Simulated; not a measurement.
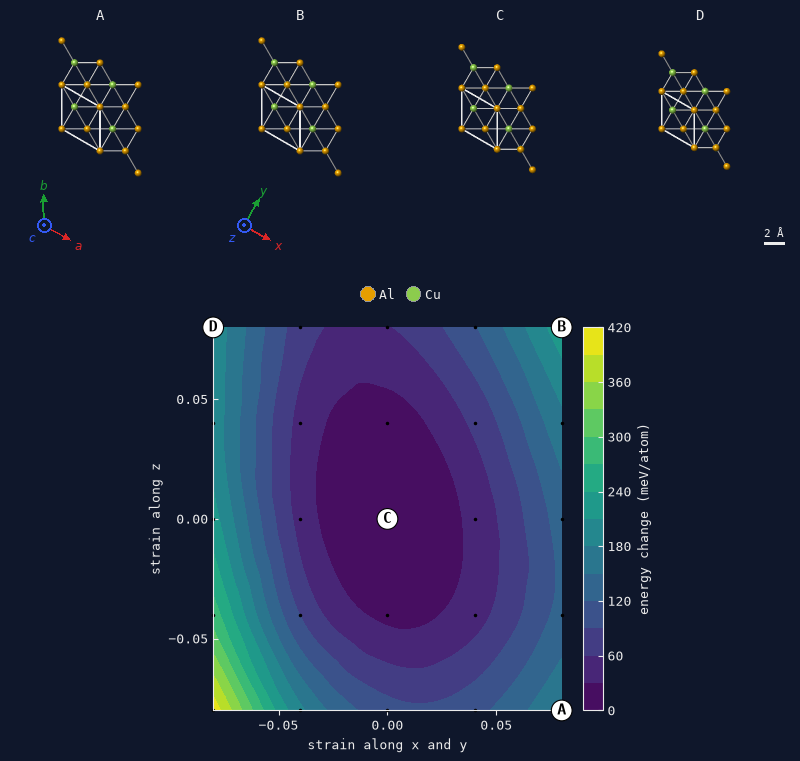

Energy scan for solid Al₃Cu₂ (P-3m1), in which the cell is strained equally along x and y and separately along z, with the atoms kept at their fractional coordinates. x, y and z are the Cartesian axes of the input. The map is interpolated between the computed points (dots). The lettered frames are marked on it. The picture is a ball-and-stick view of the cell of the calculation, repeated 2 × 2 × 1 with one cell outlined, seen along the c axis.

Computed with an electronic-structure code, DFT r2SCAN, scalar-relativistic, plane waves, PAW. Settings: plane-wave cutoff 500 eV; k-point mesh 12 × 12 × 10; occupations gaussian; smearing width 0.15 eV; no spin polarisation. Energies (free energies at the smearing named) are counted from the relaxed crystal.

What does the map show?

In pairs of (strain along x and y; strain along z): the lowest computed point lies at (0.000, 0.000) (0 meV/atom), the highest at (−0.080, −0.080) (409 meV/atom). The valley is tilted: raising the in-plane strain is made harder by raising the strain along z. Over the ranges scanned the energy rises more along the first axis, the in-plane strain. The pressure runs from −15.5 GPa at (0.080, 0.080) to 50.8 GPa at (−0.080, −0.080). The frames lie at A (0.080, −0.080): 178 meV/atom, B (0.080, 0.080): 229 meV/atom, C (0.000, 0.000): 0 meV/atom, D (−0.080, 0.080): 200 meV/atom.

Cost: 25 of the runs behind this (r2SCAN single point; inputs of 5 atoms) took 17 s to 1.8 min of wall time each (median 24 s), on 1 to 2 threads of Arm Neoverse V1 or Intel Xeon at 2.5 GHz (Skylake/Cascade Lake). Launch command of the longest: `dft run input.yaml --threads 1 --pin off --max-ram 2560MiB --backend cpu --events-out ev --progress --plain --runs-dir out`. The hosts were shared, and the program was a development build.
